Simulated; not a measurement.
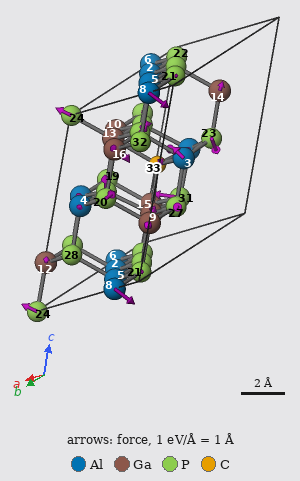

Starting geometry of a defect cell of composition Al8Ga8P16C with the computed forces as purple arrows. The picture is a ball-and-stick view of the cell of the calculation (origin shifted), seen from a free direction.

Case: C interstitial, charge +0, atoms relaxed at the host's cell.

Computed with an electronic-structure code, DFT PBE, scalar-relativistic, plane waves, PAW. Settings: plane-wave cutoff 420 eV; k-point mesh 2 × 2 × 2; occupations gaussian; smearing width 0.01 eV; mesh shifted by (0.5, 0.5, 0.5); no spin polarisation; atoms relaxed in a fixed cell; force threshold 0.025 eV/Å; at most 45 steps.

Q: What follows when this structure is relaxed?

A: It isn't relaxed: the largest force vector, on an Al atom, is 2.04 eV/Å. The final displacements have little in common with the starting forces (cosine between the two patterns 0.21). The C atom moves most: 1.33 Å along [−1 −2 1]. By element the largest moves are C 1.33 Å, Al 0.45 Å, P 0.42 Å, Ga 0.25 Å. The cell doesn't change. Near-neighbour distances that change, for instance: C–Ga 2.361 → 3.512 Å, C–P 2.870 → 1.867 Å, C–P 2.600 → 1.885 Å, C–Ga 2.438 → 3.048 Å. Near contacts open: C–Ga (2.36 → 3.51 Å). Bond angles that change, for instance: P–Al–C 177.3° → 147.2°, P–Al–C 75.4° → 105.3°, P–Al–P 101.3° → 79.5°. The energy falls by 3.005 eV per cell of the calculation in 14 accepted moves (15 points after the start). Largest force component: 1.7 eV/Å at the start, 0.01 eV/Å at the end. The line search rejected the trial step at point 11 of the run, counted from 0. The run took 5.1 min on 4 threads of Intel(R) Xeon(R) Platinum 8259CL CPU @ 2.50GHz (Skylake/Cascade Lake), on a shared host, peak memory 2.1 GiB.
